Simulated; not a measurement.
## Nudged elastic band, with input and output: Ti₁₄Ru (part 1 of 2)

The run: nudged elastic band of Ti₁₄Ru (defect cell, 15 atoms in the cell). Method and program: DFT PBE, scalar-relativistic, plane waves, PAW, no spin polarisation.

The structure derives from an entry of the Crystallography Open Database. It belongs to a series of runs on one base structure; here: climbing-image band for the jump of Ru by 2.68 A.

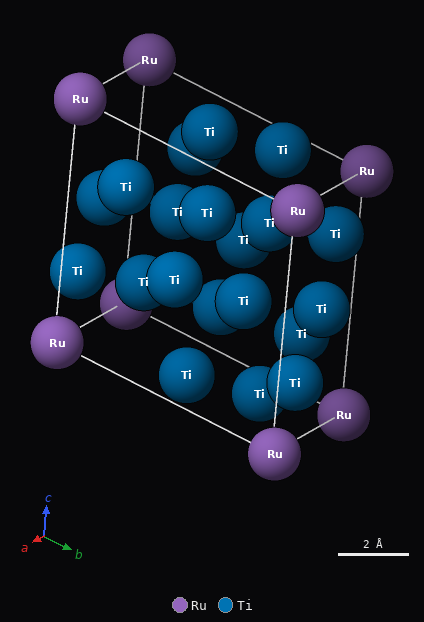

*The starting structure (spheres-only view of the cell of the calculation, seen slightly off an axis). An atom can appear more than once, as a periodic image.*

Input
```yaml
crystal:
  lattice:
    - [-4.1120350454, 4.1120350454, -4.1120350454]
    - [-4.1120350454, -4.1120350454, 4.1120350454]
    - [4.1120350454, 4.1120350454, 4.1120350454]
  atoms:
    - { symbol: Ru, position: [-0.0099718246, 0.0099718246, 0.0] }
    - { symbol: Ti, position: [0.7500504162, 0.0020869517, 0.2500323675] }
    - { symbol: Ti, position: [0.5376932704, 0.4623067296, 0.0] }
    - { symbol: Ti, position: [0.4411028519, 0.206966813, 0.2487598749] }
    - { symbol: Ti, position: [0.5024073423, 0.0168138337, 0.519221176] }
    - { symbol: Ti, position: [0.2828473337, 0.7171526663, 0.0] }
    - { symbol: Ti, position: [0.2479454157, 0.4999819512, 0.2500323675] }
    - { symbol: Ti, position: [0.2656350039, 0.2759962988, 0.5416313027] }
    - { symbol: Ti, position: [0.192342977, -0.041793062, 0.7512401251] }
    - { symbol: Ti, position: [0.041793062, 0.807657023, 0.2487598749] }
    - { symbol: Ti, position: [-0.0168138337, 0.4975926577, 0.480778824] }
    - { symbol: Ti, position: [-0.0020869517, 0.2499495838, 0.7499676325] }
    - { symbol: Ti, position: [0.7240037012, 0.7343649961, 0.4583686973] }
    - { symbol: Ti, position: [0.793033187, 0.5588971481, 0.7512401251] }
    - { symbol: Ti, position: [0.5000180488, 0.7520545843, 0.7499676325] }
basis:
  ecutwfc: 420
  xc_grid: 2
kpoints:
  mp_grid: { grid: [4, 4, 4], shift: [0.5, 0.5, 0.5] }
hamiltonian:
  xc: pbe
scf:
  occupations: { method: gaussian, width: 0.1 }
output:
  forces: true
neb:
  images: 5
  f_tol: 0.05
  max_iterations: 70
  order_check: false
  final_atoms:
    - { symbol: Ru, position: [-0.2400285074, 0.2400285074, 0.0] }
    - { symbol: Ti, position: [0.7520877449, 5.08156e-05, 0.2500322725] }
    - { symbol: Ti, position: [0.4671525168, 0.5328474832, 0.0] }
    - { symbol: Ti, position: [0.5576571577, 0.2917933203, 0.248759942] }
    - { symbol: Ti, position: [0.4843654243, -0.0259964604, 0.4583689639] }
    - { symbol: Ti, position: [0.2123074173, 0.7876925827, 0.0] }
    - { symbol: Ti, position: [0.2499814569, 0.4979445276, 0.2500322725] }
    - { symbol: Ti, position: [0.2475922419, 0.2331870866, 0.4807793285] }
    - { symbol: Ti, position: [0.3088972158, 0.0430333783, 0.751240058] }
    - { symbol: Ti, position: [-0.0430333783, 0.6911027842, 0.248759942] }
    - { symbol: Ti, position: [0.0259964604, 0.5156345757, 0.5416310361] }
    - { symbol: Ti, position: [-5.08156e-05, 0.2479122551, 0.7499677275] }
    - { symbol: Ti, position: [0.7668129134, 0.7524077581, 0.5192206715] }
    - { symbol: Ti, position: [0.7082066797, 0.4423428423, 0.751240058] }
    - { symbol: Ti, position: [0.5020554724, 0.7500185431, 0.7499677275] }
```

Command:
```bash
dft run input.yaml --threads 4 --pin off --max-ram 10240MiB --backend cpu --events-out ev --progress --plain --runs-dir out
```

The program's output
```
Warning: neb: disabling space-group detection — the band's intermediate images generally break the endpoint symmetry, so no spatial operation reduces the k-mesh or symmetrises the density, except that a semilocal band can use its path's symmetry ahead of convergence; time reversal is kept, so that k and −k are solved as one point where they differ and the mesh holds both, and exact exchange and, on two spinor components, a DFT+U term hold to it where the run has them: on two components no moment then forms, and a state that bears one, which a typed moment (crystal.atoms[].spin; refused beside efield: under a hybrid functional) reaches, can lie lower, under hf by electronvolts; crystal.symmetry.detect: false (a key that needs symmetry detection or time reversal refuses this as the deck is read) with time_reversal: false beside it drops time reversal too
Engine: dft, x86_64-unknown-linux-gnu
Pseudopotentials: kind: paw
Pseudopotential: Ru, paw, valence charge 16, recommended cutoff 420 eV (normal), Ru.paw
Pseudopotential: Ti, paw, valence charge 12, recommended cutoff 420 eV (normal), Ti.paw
Functional definition: PBE
  parameter kappa = 0.804
  parameter beta = 0.06672455060314922
  exchange = pbe_x(kappa = kappa, mu = beta*pi^2/3)
  correlation = pbe_c(beta = beta)
parallel-image band execution: 4 concurrent image workers
NEB image 0
Crystal: 15 atoms, lattice volume = 278.119 Å³
Basis set: ecut = 420 eV, 5425 PW (Γ), exchange–correlation on 96×96×96 points (8 copies of the dense FFT grid, shifted against one another)
Bands: 111, of which v1, the nominal top of the filled ones, is band 92 counted from 1 (91 counted from 0)
Symmetry: 1 space group operations
k-points: 32 of 64 (time reversal used)
Non-local potential: Ru, projectors of the file, l = 0: 3, l = 1: 2, l = 2: 2, l = 3: 1
Non-local potential: Ti, projectors of the file, l = 0: 3, l = 1: 2, l = 2: 3, l = 3: 1
PAW form: soft (Blöchl's): semilocal exchange-correlation on the pseudo side does not see the compensation charge
PAW one-centre angular grid: Ru, 590 points (default); XC on 64 Gauss nodes
PAW one-centre angular grid: Ti, 590 points (default); XC on 64 Gauss nodes
Initial density: superposition of atomic densities (neutral atoms: chi_scale 0, normalization atom), corrected by the library's trained network
Initial wavefunctions: pseudopotential atomic-orbital guess
Functional: x = pbe(κ = 0.804, μ = 0.2195149727645171), c = pbe(β = 0.06672455060314922)
SCF iter   1: F=—  HF=-40871.989683 eV  |F-HF|=—  |Δ(HF+E_count)|=         —  Δρ=8.55e-3  dr2=3.97e-1  ethr=1.77e-3  ⟨swp⟩=7.4  Hψ=13507  notcnv=0
preconditioner: auto → Kerker (q_TF=auto, 2.547 Å⁻¹)  [metal: Δε(μ)=0.002 eV  Ē_g=2.416 eV  σ=0.100 eV  W_gap=0.01  n_scr=78 (ndim 8)  ℏωp=17.8 eV  f_vac=0.000  D(μ)=23.56/eV (n_scr^D=320)]
SCF iter   2: F=—  HF=-40871.974945 eV  |F-HF|=—  |Δ(HF+E_count)|=   1.47e-2  Δρ=3.87e-3  dr2=6.46e-2  ethr=2.16e-4  ⟨swp⟩=1.0  Hψ=4097  notcnv=0  defer=1
SCF iter   3: F=—  HF=-40871.973005 eV  |F-HF|=—  |Δ(HF+E_count)|=   1.94e-3  Δρ=1.04e-3  dr2=3.80e-3  ethr=3.51e-5  ⟨swp⟩=2.0  Hψ=3941  notcnv=0  defer=1
SCF iter   4: F=—  HF=-40871.972936 eV  |F-HF|=—  |Δ(HF+E_count)|=   6.90e-5  Δρ=3.49e-4  dr2=7.10e-4  ethr=2.07e-6  ⟨swp⟩=2.0  Hψ=4388  notcnv=0  defer=1
SCF iter   5: F=—  HF=-40871.972877 eV  |F-HF|=—  |Δ(HF+E_count)|=   5.88e-5  Δρ=1.11e-4  dr2=8.46e-5  ethr=3.86e-7  ⟨swp⟩=2.0  Hψ=3958  notcnv=0  defer=1
SCF iter   6: F=—  HF=-40871.972656 eV  |F-HF|=—  |Δ(HF+E_count)|=   2.21e-4  Δρ=5.02e-5  dr2=1.68e-5  ethr=4.60e-8  ⟨swp⟩=2.0  Hψ=5231  notcnv=0  defer=2
SCF iter   7: F=—  HF=-40871.972655 eV  |F-HF|=—  |Δ(HF+E_count)|=   1.10e-6  Δρ=2.12e-5  dr2=2.24e-6  ethr=9.15e-9  ⟨swp⟩=2.1  Hψ=4939  notcnv=0  defer=2
SCF iter   8: F=—  HF=-40871.972655 eV  |F-HF|=—  |Δ(HF+E_count)|=   2.79e-9  Δρ=7.19e-6  dr2=2.49e-7  ethr=1.22e-9  ⟨swp⟩=2.1  Hψ=4767  notcnv=0  defer=2
SCF iter   9: F=-40871.972655 eV  HF=-40871.972655 eV  |F-HF|=1.29e-8  |Δ(HF+E_count)|=   1.55e-9  Δρ=2.16e-6  dr2=2.02e-8  ethr=5.43e-11  ⟨swp⟩=4.0  Hψ=10636  notcnv=0
SCF 1 converged in 9 iterations: F = -40871.972655 eV  dr2 = 2.02e-8
  greatest PAW one-centre occupation: 0.999 electrons in one spin orbital (limit 2), on the Ti atom at site 9 (counted from 0), in its partial waves of l = 0
NSCF: frozen V_eff on 32 k-points
NEB image 6
SCF iter   1: F=—  HF=-40871.989701 eV  |F-HF|=—  |Δ(HF+E_count)|=         —  Δρ=8.55e-3  dr2=3.97e-1  ethr=1.77e-3  ⟨swp⟩=7.4  Hψ=13565  notcnv=0
SCF iter   2: F=—  HF=-40871.974950 eV  |F-HF|=—  |Δ(HF+E_count)|=   1.48e-2  Δρ=3.87e-3  dr2=6.45e-2  ethr=2.16e-4  ⟨swp⟩=1.0  Hψ=4096  notcnv=0  defer=2
SCF iter   3: F=—  HF=-40871.973012 eV  |F-HF|=—  |Δ(HF+E_count)|=   1.94e-3  Δρ=1.04e-3  dr2=3.80e-3  ethr=3.51e-5  ⟨swp⟩=2.0  Hψ=3926  notcnv=0  defer=2
SCF iter   4: F=—  HF=-40871.972949 eV  |F-HF|=—  |Δ(HF+E_count)|=   6.29e-5  Δρ=3.48e-4  dr2=7.05e-4  ethr=2.06e-6  ⟨swp⟩=2.0  Hψ=4393  notcnv=0  defer=2
SCF iter   5: F=—  HF=-40871.972884 eV  |F-HF|=—  |Δ(HF+E_count)|=   6.50e-5  Δρ=1.11e-4  dr2=8.43e-5  ethr=3.83e-7  ⟨swp⟩=2.0  Hψ=3966  notcnv=0  defer=2
SCF iter   6: F=—  HF=-40871.972656 eV  |F-HF|=—  |Δ(HF+E_count)|=   2.28e-4  Δρ=5.00e-5  dr2=1.67e-5  ethr=4.58e-8  ⟨swp⟩=2.0  Hψ=5222  notcnv=0  defer=2
SCF iter   7: F=—  HF=-40871.972655 eV  |F-HF|=—  |Δ(HF+E_count)|=   1.10e-6  Δρ=2.12e-5  dr2=2.23e-6  ethr=9.09e-9  ⟨swp⟩=2.1  Hψ=4945  notcnv=0  defer=2
SCF iter   8: F=—  HF=-40871.972655 eV  |F-HF|=—  |Δ(HF+E_count)|=   3.80e-9  Δρ=7.17e-6  dr2=2.47e-7  ethr=1.21e-9  ⟨swp⟩=2.1  Hψ=4773  notcnv=0  defer=2
SCF iter   9: F=-40871.972655 eV  HF=-40871.972655 eV  |F-HF|=1.30e-8  |Δ(HF+E_count)|=   1.48e-9  Δρ=2.16e-6  dr2=2.02e-8  ethr=5.43e-11  ⟨swp⟩=4.0  Hψ=10628  notcnv=0
SCF 2 converged in 9 iterations: F = -40871.972655 eV  dr2 = 2.02e-8
[... from here on the iterations of each SCF are left out, up to the last one ...]
NSCF: frozen V_eff on 32 k-points
NEB end point (image 0): max|allowed force component| = 1.104e-2 eV/Å (the criterion of neb.relax_end_points is 1.000e-2)
NEB end point (image 6): max|allowed force component| = 1.103e-2 eV/Å (the criterion of neb.relax_end_points is 1.000e-2)
NEB image 1
preconditioner: auto → Kerker (q_TF=auto, 2.547 Å⁻¹)  [metal: Δε(μ)=0.016 eV  Ē_g=2.355 eV  σ=0.100 eV  W_gap=0.09  n_scr=78 (ndim 8)  ℏωp=17.8 eV  f_vac=0.000  D(μ)=22.59/eV (n_scr^D=248)]
SCF 3 converged in 9 iterations: F = -40871.579426 eV  dr2 = 1.83e-8
NEB image 2
preconditioner: auto → Kerker (q_TF=auto, 2.547 Å⁻¹)  [metal: Δε(μ)=0.022 eV  Ē_g=2.385 eV  σ=0.100 eV  W_gap=0.13  n_scr=78 (ndim 8)  ℏωp=17.8 eV  f_vac=0.000  D(μ)=21.91/eV (n_scr^D=248)]
SCF 4 converged in 9 iterations: F = -40871.238321 eV  dr2 = 9.35e-9
NEB image 3
preconditioner: auto → Kerker (q_TF=auto, 2.547 Å⁻¹)  [metal: Δε(μ)=0.018 eV  Ē_g=2.418 eV  σ=0.100 eV  W_gap=0.10  n_scr=78 (ndim 8)  ℏωp=17.8 eV  f_vac=0.000  D(μ)=21.41/eV (n_scr^D=224)]
SCF 5 converged in 8 iterations: F = -40871.107823 eV  dr2 = 3.16e-8
NEB image 4
SCF 6 converged in 9 iterations: F = -40871.238323 eV  dr2 = 9.46e-9
NEB image 5
SCF 7 converged in 9 iterations: F = -40871.579429 eV  dr2 = 1.81e-8
NEB iter   1: max|band force component| = 3.823e-1 eV/Å  barrier→ = 0.8648 eV  barrier← = 0.8648 eV  CI = image 3  Δτ_max = 0.1459 Å  (62 SCF iters)
NEB image 1
Initial density: handed on by an earlier stage of this run
Initial wavefunctions: those handed on with the density
preconditioner: auto → Kerker (q_TF=auto, 2.547 Å⁻¹)  [metal: Δε(μ)=0.008 eV  Ē_g=2.366 eV  σ=0.100 eV  W_gap=0.05  n_scr=78 (ndim 8)  ℏωp=17.8 eV  f_vac=0.000  D(μ)=23.69/eV (n_scr^D=320)]
SCF 8 converged in 8 iterations: F = -40871.599237 eV  dr2 = 1.50e-8
NEB image 2
preconditioner: auto → Kerker (q_TF=auto, 2.547 Å⁻¹)  [metal: Δε(μ)=0.004 eV  Ē_g=2.381 eV  σ=0.100 eV  W_gap=0.02  n_scr=78 (ndim 8)  ℏωp=17.8 eV  f_vac=0.000  D(μ)=23.73/eV (n_scr^D=320)]
SCF 9 converged in 8 iterations: F = -40871.275910 eV  dr2 = 7.56e-8
NEB image 3
preconditioner: auto → Kerker (q_TF=auto, 2.547 Å⁻¹)  [metal: Δε(μ)=0.014 eV  Ē_g=2.392 eV  σ=0.100 eV  W_gap=0.08  n_scr=78 (ndim 8)  ℏωp=17.8 eV  f_vac=0.000  D(μ)=23.34/eV (n_scr^D=320)]
SCF 10 converged in 8 iterations: F = -40871.202595 eV  dr2 = 2.65e-8
NEB image 4
SCF 11 converged in 8 iterations: F = -40871.275913 eV  dr2 = 7.54e-8
NEB image 5
SCF 12 converged in 8 iterations: F = -40871.599244 eV  dr2 = 1.50e-8
NEB iter   2: max|band force component| = 2.330e-1 eV/Å  barrier→ = 0.7701 eV  barrier← = 0.7701 eV  CI = image 3  Δτ_max = 0.0417 Å  (40 SCF iters)
[... from here on the SCF iterations and repeated set-up lines of each step are left out, up to the last step ...]
NEB image 1
SCF 13 converged in 7 iterations: F = -40871.639578 eV  dr2 = 6.20e-8
NEB image 2
SCF 14 converged in 7 iterations: F = -40871.305016 eV  dr2 = 5.72e-8
NEB image 3
SCF 15 converged in 7 iterations: F = -40871.225440 eV  dr2 = 1.57e-8
NEB image 4
SCF 16 converged in 7 iterations: F = -40871.305018 eV  dr2 = 5.73e-8
NEB image 5
SCF 17 converged in 7 iterations: F = -40871.639584 eV  dr2 = 6.20e-8
NEB iter   3: max|band force component| = 7.374e-2 eV/Å  barrier→ = 0.7472 eV  barrier← = 0.7472 eV  CI = image 3  Δτ_max = 0.0873 Å  (35 SCF iters)
NEB image 1
SCF 18 converged in 8 iterations: F = -40871.694503 eV  dr2 = 4.74e-8
NEB image 2
SCF 19 converged in 7 iterations: F = -40871.318917 eV  dr2 = 7.02e-8
NEB image 3
SCF 20 converged in 6 iterations: F = -40871.226157 eV  dr2 = 2.43e-8
NEB image 4
SCF 21 converged in 7 iterations: F = -40871.318918 eV  dr2 = 7.03e-8
NEB image 5
SCF 22 converged in 8 iterations: F = -40871.694507 eV  dr2 = 4.77e-8
NEB iter   4: max|band force component| = 5.845e-2 eV/Å  barrier→ = 0.7465 eV  barrier← = 0.7465 eV  CI = image 3  Δτ_max = 0.1988 Å  (36 SCF iters)
NEB image 1
SCF 23 converged in 9 iterations: F = -40871.797840 eV  dr2 = 3.25e-8
NEB image 2
SCF 24 converged in 8 iterations: F = -40871.365614 eV  dr2 = 8.78e-8
NEB image 3
SCF 25 converged in 6 iterations: F = -40871.226211 eV  dr2 = 9.75e-10
NEB image 4
SCF 26 converged in 8 iterations: F = -40871.365619 eV  dr2 = 8.77e-8
NEB image 5
SCF 27 converged in 9 iterations: F = -40871.797838 eV  dr2 = 3.25e-8
NEB iter   5: max|band force component| = 1.216e-1 eV/Å  barrier→ = 0.7464 eV  barrier← = 0.7464 eV  CI = image 3  Δτ_max = 0.0996 Å  (40 SCF iters)
NEB image 1
preconditioner: auto → Kerker (q_TF=auto, 2.547 Å⁻¹)  [metal: Δε(μ)=0.007 eV  Ē_g=2.372 eV  σ=0.100 eV  W_gap=0.04  n_scr=78 (ndim 8)  ℏωp=17.8 eV  f_vac=0.002  D(μ)=23.40/eV (n_scr^D=320)]
SCF 28 converged in 8 iterations: F = -40871.763707 eV  dr2 = 8.59e-8
NEB image 2
preconditioner: auto → Kerker (q_TF=auto, 2.547 Å⁻¹)  [metal: Δε(μ)=0.004 eV  Ē_g=2.366 eV  σ=0.100 eV  W_gap=0.02  n_scr=78 (ndim 8)  ℏωp=17.8 eV  f_vac=0.000  D(μ)=24.44/eV (n_scr^D=320)]
SCF 29 converged in 7 iterations: F = -40871.350048 eV  dr2 = 6.78e-8
NEB image 3
preconditioner: auto → Kerker (q_TF=auto, 2.547 Å⁻¹)  [metal: Δε(μ)=0.010 eV  Ē_g=2.386 eV  σ=0.100 eV  W_gap=0.06  n_scr=78 (ndim 8)  ℏωp=17.8 eV  f_vac=0.000  D(μ)=21.90/eV (n_scr^D=248)]
SCF 30 converged in 6 iterations: F = -40871.226263 eV  dr2 = 7.93e-9
NEB image 4
SCF 31 converged in 7 iterations: F = -40871.350052 eV  dr2 = 6.79e-8
NEB image 5
iter 1 solved again at ethr=9.19e-5 eV; its pass at ethr=3.10e-3 eV (dr2=1.69e-1 eV) is discarded
SCF iter   1: F=—  HF=-40871.794084 eV  |F-HF|=—  |Δ(HF+E_count)|=         —  Δρ=6.74e-3  dr2=1.68e-1  ethr=9.19e-5  ⟨swp⟩=1.4  Hψ=13970  notcnv=0
SCF iter   2: F=—  HF=-40871.771325 eV  |F-HF|=—  |Δ(HF+E_count)|=   2.28e-2  Δρ=3.57e-3  dr2=3.88e-2  ethr=9.14e-5  ⟨swp⟩=2.0  Hψ=3759  notcnv=0
SCF iter   3: F=—  HF=-40871.764043 eV  |F-HF|=—  |Δ(HF+E_count)|=   7.28e-3  Δρ=7.61e-4  dr2=1.52e-3  ethr=2.11e-5  ⟨swp⟩=2.1  Hψ=6022  notcnv=0
SCF iter   4: F=—  HF=-40871.763931 eV  |F-HF|=—  |Δ(HF+E_count)|=   1.12e-4  Δρ=1.59e-4  dr2=1.25e-4  ethr=8.28e-7  ⟨swp⟩=2.0  Hψ=6220  notcnv=0
SCF iter   5: F=—  HF=-40871.763923 eV  |F-HF|=—  |Δ(HF+E_count)|=   8.04e-6  Δρ=6.34e-5  dr2=1.74e-5  ethr=6.81e-8  ⟨swp⟩=2.0  Hψ=4494  notcnv=0
SCF iter   6: F=—  HF=-40871.763710 eV  |F-HF|=—  |Δ(HF+E_count)|=   2.13e-4  Δρ=2.38e-5  dr2=2.80e-6  ethr=9.45e-9  ⟨swp⟩=2.0  Hψ=6024  notcnv=0
SCF iter   7: F=—  HF=-40871.763710 eV  |F-HF|=—  |Δ(HF+E_count)|=   2.91e-7  Δρ=8.07e-6  dr2=4.53e-7  ethr=1.52e-9  ⟨swp⟩=2.0  Hψ=6010  notcnv=0
SCF iter   8: F=-40871.763710 eV  HF=-40871.763710 eV  |F-HF|=4.62e-8  |Δ(HF+E_count)|=   3.67e-8  Δρ=4.76e-6  dr2=8.58e-8  ethr=5.43e-11  ⟨swp⟩=4.1  Hψ=12637  notcnv=0
SCF 32 converged in 8 iterations: F = -40871.763710 eV  dr2 = 8.58e-8
NEB image 1
NSCF: frozen V_eff on 32 k-points
NEB image 2
NSCF: frozen V_eff on 32 k-points
NEB image 4
NSCF: frozen V_eff on 32 k-points
NEB image 5
NSCF: frozen V_eff on 32 k-points
NEB image 3
NSCF: frozen V_eff on 32 k-points
the band table was solved once a step of the walk had ended and its energy, with any forces and stress, was formed, with the checks that follow a solve (13479 applications of the Hamiltonian). They found nothing against the state; the energy, forces and stress were not computed again (output.eigenvalues in the input reference)
NEB iter   6: max|band force component| = 3.078e-2 eV/Å  barrier→ = 0.7464 eV  barrier← = 0.7464 eV  CI = image 3  Δτ_max = 0.0000 Å  (36 SCF iters)
```

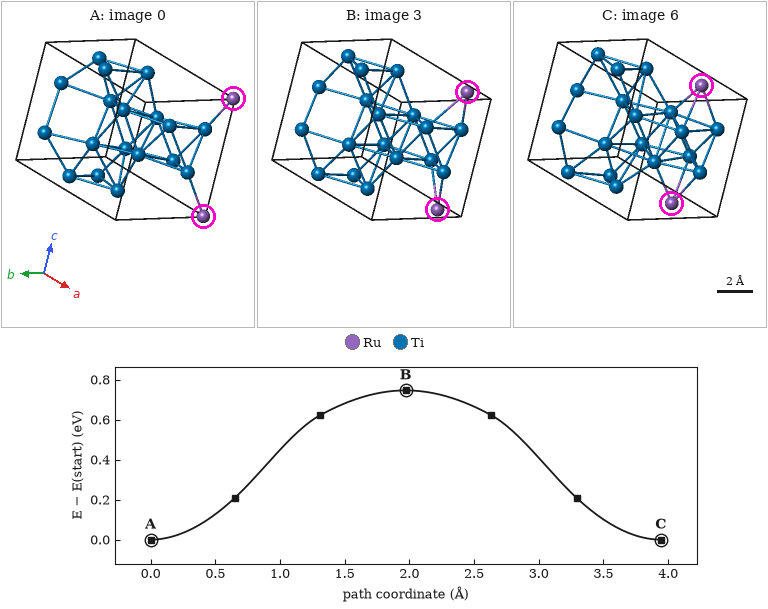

*Images of the last band (counted from 0; ball-and-stick, simulation cell, seen at an oblique angle), with the moving atom and its periodic copies ringed, above the energy along the path; the line is a cubic interpolation that uses the forces.*

The highest image is number 3, 0.746 eV above the start and 0.746 eV above the end (the climbing image); start and end have the same energy. The path is 3.94 Å long, and Ru1 moves most (2.68 Å). The band converged in 6 iterations.

```
SCF converged after 6 iterations
Free energy (F): -40871.226263 eV
Harris-Foulkes:  -40871.226263 eV  (|F-HF|=4.60e-9)
Internal energy: -40871.116655 eV  (E = F + TS)
E sigma→0 (E₀):  -40871.171459 eV
Entropy (-TS):   -0.109608 eV (-7.307 meV/atom)
Fermi energy:    12.492168 eV
--- Per-component energies (eV) ---
  E_band       = -2555.215923
  E_kinetic    = 4317.550260
  E_local      = -14091.372165  (includes V_loc(G=0)·N_el)
  E_nonlocal   = 461.209828
  E_hartree    = 5655.263924
  E_xc         = -1547.849034
  E_vxc        = -1936.491223  (∫ρ·V_xc dr)
  E_paw        = -18128.413813  (= ΣΔE_a)
  E_vpaw       = -2616.643707  (= ΣTr[D̂ρ^β])
  E_aug_tail   = 0.001363  (compensation charges beyond the density's cutoff)
  E_ewald      = -17537.507019
  E_smearing   = -0.109608  (= −TS)
  E_closure    = 0.000000  (closes the sum)
  Σ components = -40871.226263   (vs F -40871.226263, Δ=0.00e0)
--- Forces (eV/Å), atoms counted from 1 ---
  atom   1  Ru    -0.00000050    -0.00000128     0.00000129
  atom   2  Ti    -0.00134538    -0.00010846    -0.00010602
  atom   3  Ti     0.00000036     0.00095599    -0.00095606
  atom   4  Ti     0.00000085    -0.00277220    -0.00277088
  atom   5  Ti    -0.00000045     0.00094154    -0.00010162
  atom   6  Ti     0.00000005    -0.00095614     0.00095655
  atom   7  Ti     0.00134544    -0.00010894    -0.00010705
  atom   8  Ti    -0.00000007    -0.00093647     0.00009852
  atom   9  Ti     0.00000065     0.00277089     0.00277237
  atom  10  Ti    -0.00000073    -0.00277188    -0.00277110
  atom  11  Ti     0.00000001     0.00010161    -0.00094145
  atom  12  Ti     0.00134551     0.00010674     0.00010862
  atom  13  Ti    -0.00000011    -0.00009867     0.00093659
  atom  14  Ti    -0.00000037     0.00277100     0.00277188
  atom  15  Ti    -0.00134560     0.00010626     0.00010847
  max |Σ_I F_I| component: 3.53e-7 eV/Å
--- Band table (eV; the first three rows and the last of 32) ---
```

A run of the PBE path search behind this (15 atoms in its input) needed 28 min (wall time) on 4 threads of Arm Neoverse V1, with a peak memory of 4.1 GiB. The host was shared, so the time is rough. The program was a development build.
